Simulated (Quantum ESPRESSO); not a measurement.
# Energy of AlNi along an even scaling of the cell

System: AlNi (Pm-3m, 2 atoms in the cell).
Method: Kohn-Sham DFT of a periodic cell, PBE, SSSP 1.3 efficiency PBE, spin-polarised (Quantum ESPRESSO 7.5).

The 7 runs differ only in the geometry, by an even scaling of the cell at fixed fractional positions. The structure derives from an entry of the Crystallography Open Database.

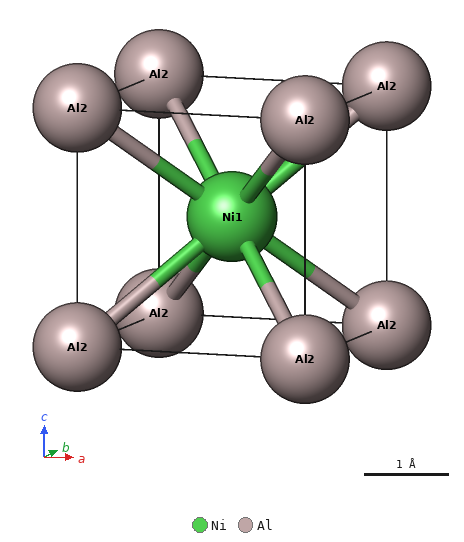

Figure 1. The structure of run 4 (ball-and-stick view of the cell of the calculation, seen slightly off an axis; atoms are numbered from 1 in the order of the input).

**Input of run 4**
```
&CONTROL
  calculation = 'scf'
  prefix = 'pwscf'
  outdir = './tmp'
  pseudo_dir = './pseudo'
  tprnfor = .true.
  tstress = .true.
  disk_io = 'low'
/
&SYSTEM
  ibrav = 0
  nat = 2
  ntyp = 2
  ecutwfc = 55
  ecutrho = 440
  nbnd = 20
  occupations = 'smearing'
  smearing = 'fd'
  degauss = 0.00367493
  nspin = 2
  starting_magnetization(1) = 0.0556
  starting_magnetization(2) = 0
/
&ELECTRONS
  conv_thr = 4d-10
  electron_maxstep = 120
  mixing_beta = 0.3
/
ATOMIC_SPECIES
Ni    58.6934 ni_pbe_v1.4.uspp.F.UPF
Al    26.9815 Al.pbe-n-kjpaw_psl.1.0.0.UPF
CELL_PARAMETERS angstrom
   2.8810000000    0.0000000000    0.0000000000
   0.0000000000    2.8810000000    0.0000000000
   0.0000000000    0.0000000000    2.8810000000
ATOMIC_POSITIONS crystal
Ni     0.5000000000    0.5000000000    0.5000000000
Al     0.0000000000    0.0000000000    0.0000000000
K_POINTS automatic
9 9 9 0 0 0
```

**File pp_density.in of run 4**
```
&INPUTPP
  prefix = 'pwscf'
  outdir = './tmp'
  filplot = 'density.dat'
  plot_num = 0
/
&PLOT
  nfile = 1
  filepp(1) = 'density.dat'
  iflag = 3
  output_format = 6
  fileout = 'density.cube'
/
```

**File pp_potential.in of run 4**
```
&INPUTPP
  prefix = 'pwscf'
  outdir = './tmp'
  filplot = 'potential.dat'
  plot_num = 11
/
&PLOT
  nfile = 1
  filepp(1) = 'potential.dat'
  iflag = 3
  output_format = 6
  fileout = 'potential.cube'
/
```

**File pp_spin.in of run 4**
```
&INPUTPP
  prefix = 'pwscf'
  outdir = './tmp'
  filplot = 'spin.dat'
  plot_num = 6
/
&PLOT
  nfile = 1
  filepp(1) = 'spin.dat'
  iflag = 3
  output_format = 6
  fileout = 'spin.cube'
/
```

Command:
```bash
OMP_NUM_THREADS=1 pw.x -in pw.in > pw.out
OMP_NUM_THREADS=1 pp.x -in pp_density.in > pp_density.out
OMP_NUM_THREADS=1 pp.x -in pp_potential.in > pp_potential.out
OMP_NUM_THREADS=1 pp.x -in pp_spin.in > pp_spin.out
```

Run 6 has the same physical settings and fractional positions; its lattice vectors (Å) are:
```
   2.918912    0.000000    0.000000
   0.000000    2.918912    0.000000
   0.000000    0.000000    2.918912
```

**Results, with one run withheld**

```tsv
run	volume per atom (Å³)	free energy per atom, from the lowest run given (meV)	pressure (GPa)
1	11.239	36.07	14.02
2	11.478	18.27	9.58
3	11.717	6.73	5.62
4	11.956	0.84	2.08
5	12.196	0.00	−1.18
6	12.435	?	?
7	12.674	11.53	−6.63
```

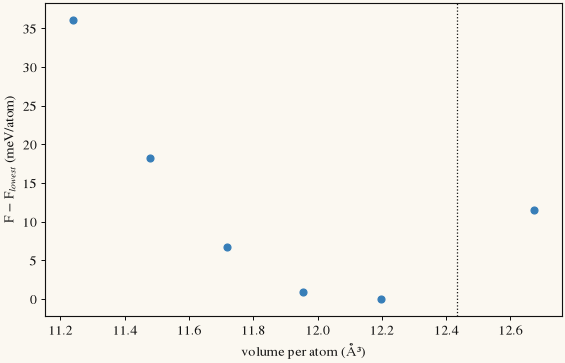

Figure 2. Free energy per atom of the runs given; the dotted line marks run 6.

Estimate the energy of run 6 from the others.

A cubic polynomial in V^(−2/3) (the Birch–Murnaghan form), fitted to the 6 runs given, misses them by at most 0.01 meV per atom. With x = V^(−2/3) − 0.19227 Å⁻², it reads F = 2.5378 + 2061.9 x + 3.8179e+05 x² + 4.1353e+05 x³ (meV per atom). At run 6 it gives 3.72 meV per atom, and the run itself gives 3.72. The slope of the fit gives a pressure −dF/dV of −3.91 GPa there, and the run prints −4.03 GPa. The two needn't agree exactly: the fit is approximate, and the printed stress carries an error of its own. The fit has its minimum at 12.117 Å³ per atom, where V d²F/dV² gives 160 GPa: the bulk modulus at this level, since symmetry fixes the shape and the positions.

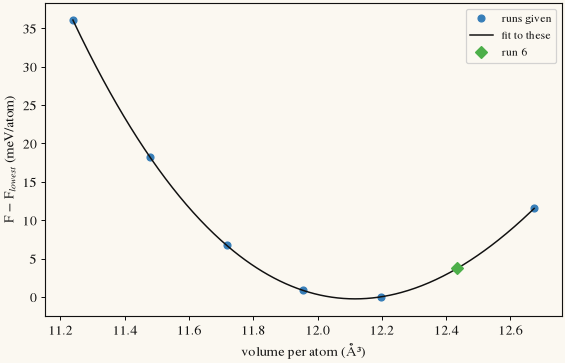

Figure 3. The fit and the withheld run.

**Some lines of the output (run 6)**
```
[...]
     total energy              =    -382.87586474 Ry
     total energy              =    -382.87571678 Ry
     total energy              =    -382.87596611 Ry
     total energy              =    -382.87610645 Ry
     total energy              =    -382.87618685 Ry
     total energy              =    -382.87619795 Ry
     total energy              =    -382.87619827 Ry
     total energy              =    -382.87619837 Ry
     total energy              =    -382.87619840 Ry
     the Fermi energy is    13.1588 ev
!    total energy              =    -382.87619840 Ry
     The total energy is F=E-TS. E is the sum of the following terms:
     Computing stress (Cartesian axis) and pressure
          total   stress  (Ry/bohr**3)                   (kbar)     P=      -40.27
```

Timing: 7 timed runs behind this (PBE single point; inputs of 2 atoms) needed 35 to 66 s of wall time each (median 38 s), on one thread of Arm Neoverse V2. The hosts were shared with other jobs, which can slow a run.
